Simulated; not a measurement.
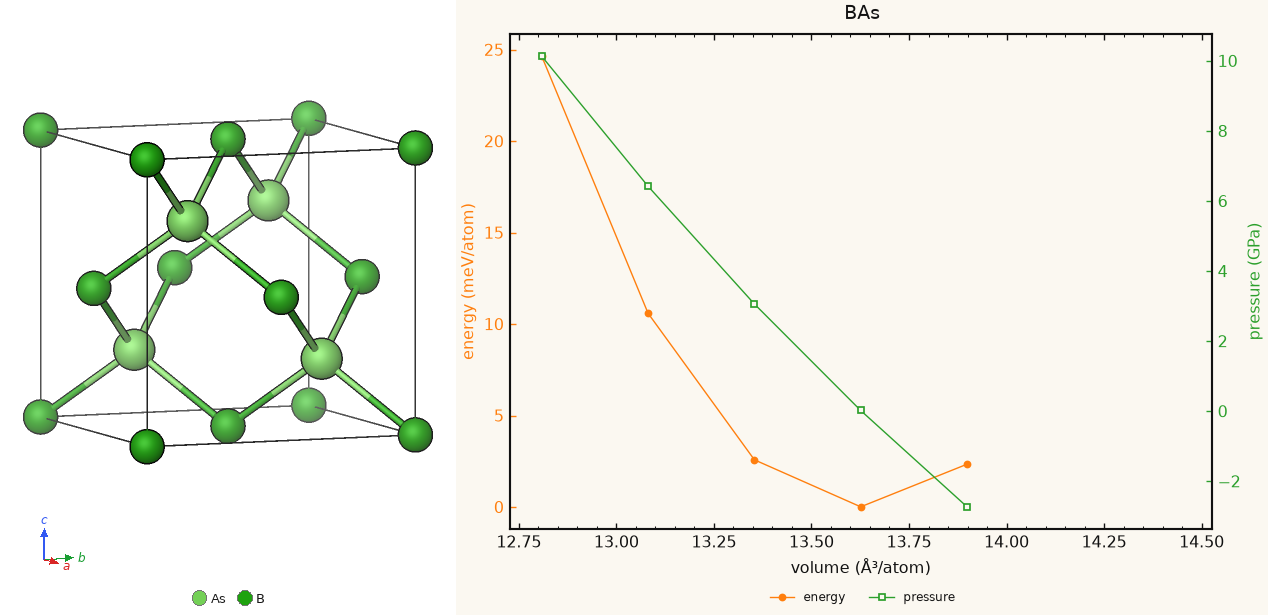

The picture above shows the energy and pressure against volume for BAs, space group F-43m (No. 216). The conventional cell is drawn beside the plot.

Structure:
```
CELL_PARAMETERS angstrom
0.00000 2.38850 2.38850
2.38850 0.00000 2.38850
2.38850 2.38850 0.00000
ATOMIC_POSITIONS crystal
As 0.75000 0.75000 0.75000
B 0.00000 0.00000 0.00000
```

How it was computed, with an electronic-structure code: plane-wave DFT, no spin polarisation; energies at scaled volumes of the given cell, shape and fractions fixed, counted from the fit's minimum, third-order Birch-Murnaghan fit. Level: HSE03.

```tsv
setting	value
k mesh	5×5×5
occupations	Fermi–Dirac
smearing width	0.05 eV
potentials	built-in PAW
wave cutoff	420 eV
density cutoff	1680 eV
```

The points at volume 14.17 Å³/atom and 14.44 Å³/atom are left out of the plot. What values does the calculation give there?

| volume (Å³/atom) | energy (meV/atom) | pressure (GPa) |
| --- | --- | --- |
| 14.17 | 9.12 | −5.22 |
| 14.44 | 19.92 | −7.47 |

Keep in mind: coarse k mesh.

Time and hardware: the HSE03 equation of state behind this (2 atoms in its input) took 36 s of wall time on 2 threads of Intel Xeon 6975P-C (Granite Rapids). The host was shared, so the time is rough. The program was a development build.
